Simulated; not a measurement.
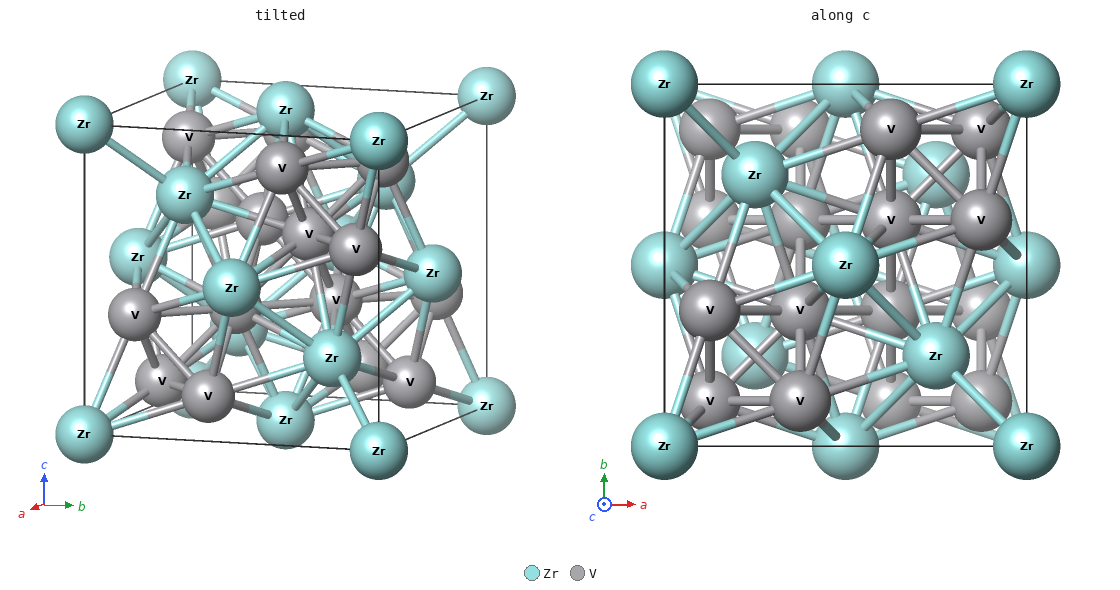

A ball-and-stick rendering, viewed slightly off an axis and along the c axis. One conventional unit cell is framed, with atoms on its boundary repeated. Cell: a = 7.26 Å, b = 7.26 Å, c = 7.26 Å, α = 90.00°, β = 90.00°, γ = 90.00°.

The structure comes from a structure as deposited in the Crystallography Open Database. Earlier steps of the study, as a rule a relaxation of our own, may have changed the cell and positions, so they can lie some per cent off the listed ones. It was the input of a calculation with the program.

Explain the picture.

Answer. Formula: ZrV₂. The atoms follow space group Fd-3m (No. 227); the Bravais lattice is face-centred cubic. The arrangement is known as cubic Laves phase (C15, MgCu₂ type). Counting shared atoms by their share gives 8 Zr, 16 V, or 24 atoms. Each Zr atom is coordinated by twelve V and four Zr (about 3.0 Å to V, 3.1 Å to Zr). Each V has six Zr and six V (about 3.0 Å to Zr, 2.6 Å to V). The bonds build a three-dimensional framework.

Level of theory and settings: DFT PBEsol, scalar-relativistic, plane waves, PAW, an energy cutoff of 420 eV, k-points about 0.19 Å⁻¹ apart, Gaussian smearing of 0.1 eV, no spin polarisation.

Classify it as metallic or gapped, with the value.

Answer. No gap: in this calculation bands cross the Fermi level.

List the Bader charges.

Answer. Zr +0.73 e; V -0.37 e.

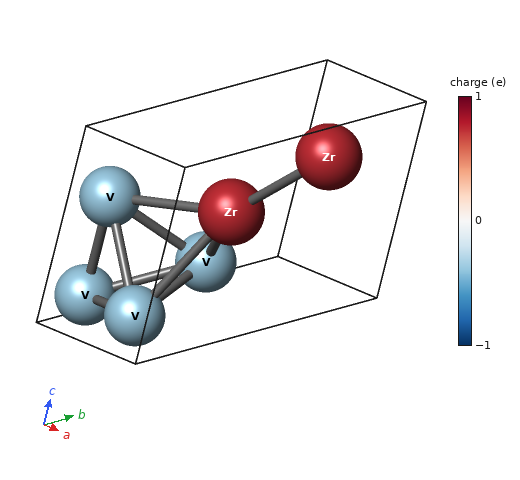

The atoms coloured by those charges. The run's cell of 6 atoms is drawn, so axes and origin can differ from the first picture.

Is this an equilibrium geometry for the method given?

Answer. Yes. All forces vanish to within 0.01 eV/Å. The pressure is 0.0 GPa, close to zero.

A run of the PBEsol single point behind this (6 atoms in its input) took 52 s of wall time on one thread of Arm Neoverse V2, with a peak memory of 0.5 GiB. Launch command: `dft run input.yaml --threads 1 --pin off --max-ram 2560MiB --backend cpu --events-out ev --progress --plain --runs-dir out`. The host was shared, so the time is rough. The program was a development build.
